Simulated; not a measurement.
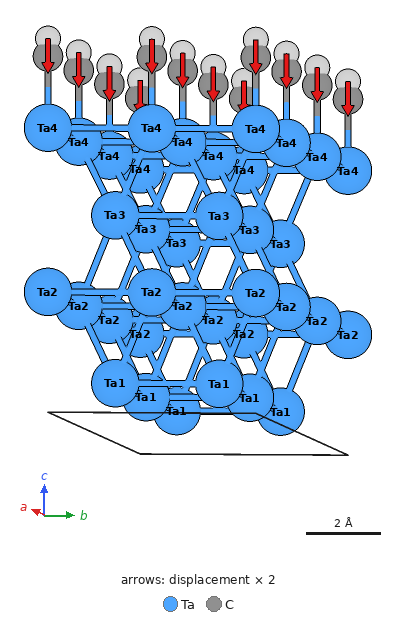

This is a constrained relaxation of a slab of composition Ta4C (cut from the Im-3m phase). The starting structure is drawn faded, the final one solid; red arrows show the displacements, magnified 2 times.

A ball-and-stick model of the 3 × 2 repeat of the cell, outlined in the plane, without the vacuum, seen from a free direction.

Case: C over the place (0/3, 0/3) of the surface cell, its height relaxed. The slab is the (1 1 0) face of Ta with C on it. 4 atoms are held fixed.

Computed with an electronic-structure code, DFT PBEsol, scalar-relativistic, plane waves, PAW. Settings: plane-wave cutoff 420 eV; k-point mesh 11 × 11 × 1; occupations gaussian; smearing width 0.1 eV; no spin polarisation; dipole correction; atoms relaxed in a fixed cell; force threshold 0.02 eV/Å; at most 25 steps.

Which element moves most?

Answer. Carbon: up to 0.49 Å, against 0.00 Å for tantalum.

What happened in the run?

Answer. Over 4 accepted moves (5 points after the start) the energy falls by 0.976 eV per cell of the calculation. Largest force component left free by the constraints: 2.6 eV/Å at the start, 0.0087 eV/Å at the end. The line search rejected the trial step at point 3 of the run, counted from 0. The atom that moves furthest is the C atom (0.49 Å along the normal (−c)). Ta stays in place. The lattice vectors keep their values. Near-neighbour distances that change, for instance: C–Ta 2.460 → 1.968 Å. The run took roughly 2.7 core-minutes on a shared host.

Limits of the set-up: the periodic images lie only 2.8 Å apart, so the values are limited by the cell's size.
